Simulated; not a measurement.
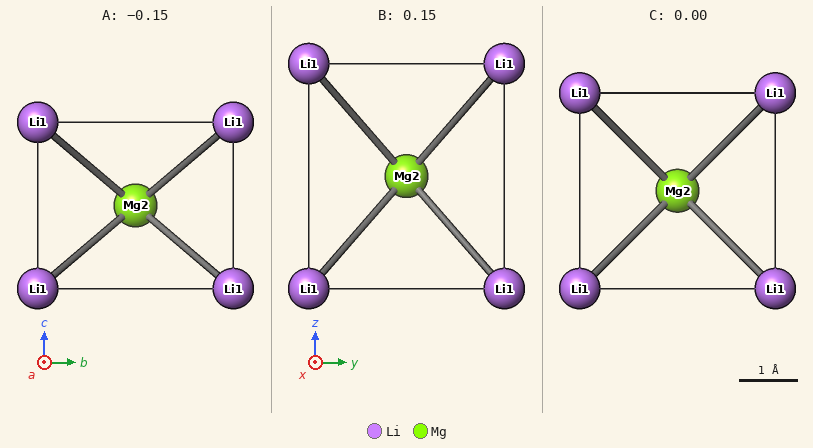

A scan of solid LiMg (Pm-3m): the cell is strained along z alone, with the atoms kept at their fractional coordinates. x, y and z are the Cartesian axes of the input. The picture is a ball-and-stick view of the cell of the calculation, seen along the a axis.

Computed with DFT r2SCAN, scalar-relativistic, plane waves, PAW. Settings: plane-wave cutoff 500 eV; k-point mesh 14 × 14 × 14; occupations gaussian; smearing width 0.15 eV; no spin polarisation. Energies (free energies at the smearing named) are counted from the cell as listed in its source, which wasn't relaxed.

**Order these geometries by energy, lowest first.**

Lowest first: C (the strain 0.00, 0.0 meV/atom), B (the strain 0.15, 31.2 meV/atom), A (the strain −0.15, 96.9 meV/atom). Over the whole scan: of the computed points the lowest is at the strain 0.00, 0.0 meV/atom. The distortion takes the space group from Pm-3m to P4/mmm. At the strain −0.15 the cell of the drawing goes c 3.415 → 2.903 Å.

Time and hardware: 7 of the runs behind this (r2SCAN single point; inputs of 2 atoms) needed 7.7 to 20 s of wall time each (median 18 s), on one thread (processor not recorded). The program was a development build.
